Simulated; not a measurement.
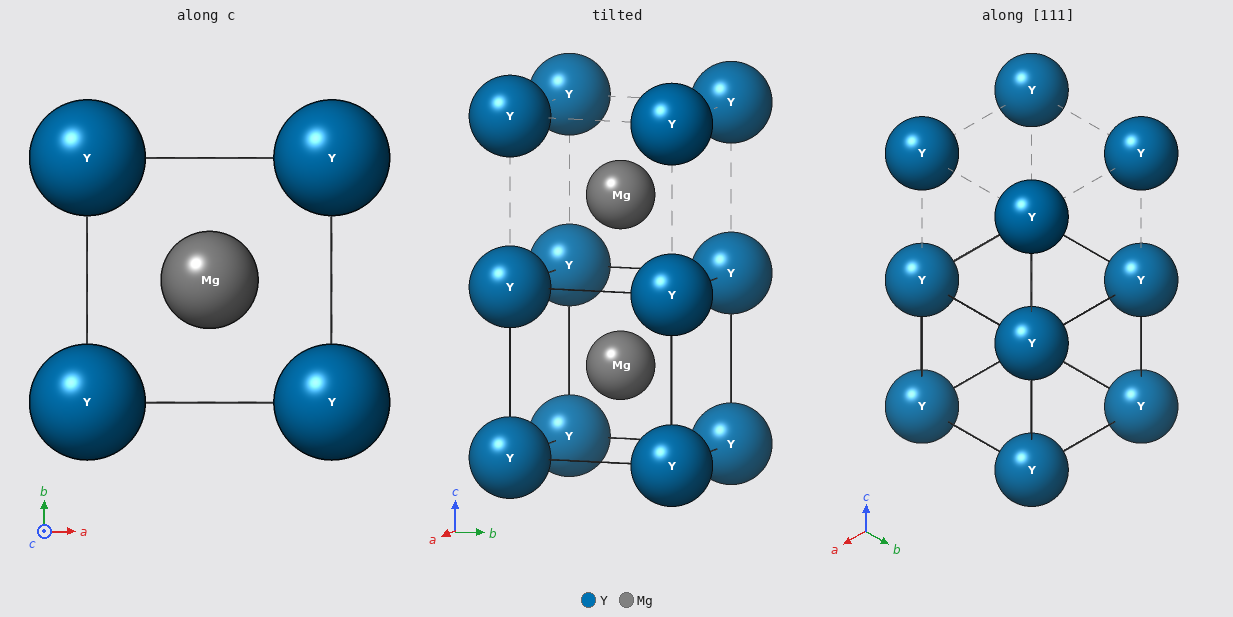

View along the c axis, slightly off an axis and along [111], drawn as a spheres-only model. The structure is repeated 1×1×2 times; solid lines mark one conventional unit cell. Cell: a = 3.834 Å, b = 3.834 Å, c = 3.834 Å, α = 90.00°, β = 90.00°, γ = 90.00°.

What can be read from this drawing?

The solid is YMg. It takes space group Pm-3m (No. 221) on a primitive cubic lattice. Prototype: caesium chloride (CsCl, B2) type. Cell content 1 Y, 1 Mg; Z = 1. Y is linked to eight Mg in a cubic arrangement at about 3.3 Å. Mg sits among eight Y in a cubic arrangement at about 3.3 Å.

The structure was taken from a structure listed in the Materials Project. The cell was then strained or its atoms displaced on purpose. The program was used for an electronic-structure calculation on it.

The run behind this (2 atoms in its input) took 8.6 s of wall time on one thread of Arm Neoverse V2. The host was shared, and the program was a development build.
